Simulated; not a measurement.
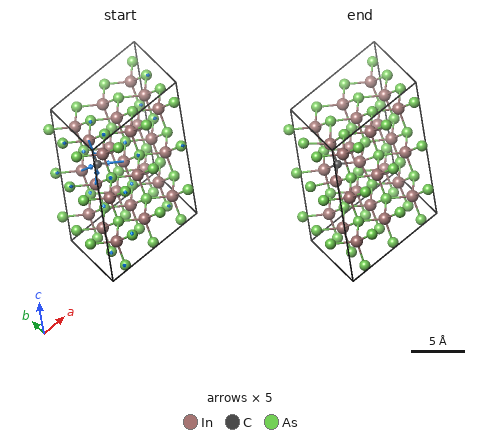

The structure of a defect cell of composition In27As26C (cell charge −1) before (left) and after (right) a relaxation, at one scale. The blue arrows give the displacements, 5 times their true length.

The picture is a ball-and-stick view of the cell of the calculation (origin shifted), seen slightly off an axis.

Level of theory: DFT, PBE, plane-wave PAW, default files, scalar-relativistic. Set-up: plane-wave cutoff 420 eV; k-point mesh 2 × 2 × 2; occupations fermi dirac; smearing width 0.01 eV; no spin polarisation; atoms relaxed in a fixed cell; force threshold 0.03 eV/Å; at most 40 steps.

Describe what moved and what it gained.

The largest moves, 0.39 Å, are those of In atoms. By element the largest moves are In 0.39 Å, As 0.09 Å. C stays in place. The lattice vectors keep their values. Some distances before and after: C–In 2.614 → 2.225 Å, As–In 2.614 → 2.681 Å, As–In 2.614 → 2.645 Å, As–In 2.614 → 2.618 Å. Bond angles that change, for instance: In–As–In 109.5° → 119.1°, As–In–As 109.5° → 100.8°, C–In–As 109.5° → 117.1°. Over 4 geometry steps the energy falls by 2.350 eV per cell of the calculation. The largest force component goes from 1.4 to 0.0031 eV/Å.

Limits of the set-up: the cell is charged, on a uniform background, and energies carry no finite-size correction.

A run of the calculation behind this (54 atoms in its input) took 2.7 min of wall time on 4 threads of Intel Xeon Platinum 8375C (Ice Lake), with a peak memory of 6.3 GiB. The command was `dft run input.yaml --threads 4 --pin off --max-ram 8192MiB --backend cpu --events-out ev --progress --plain --runs-dir out`. The host was shared with other jobs. The program was a development build.
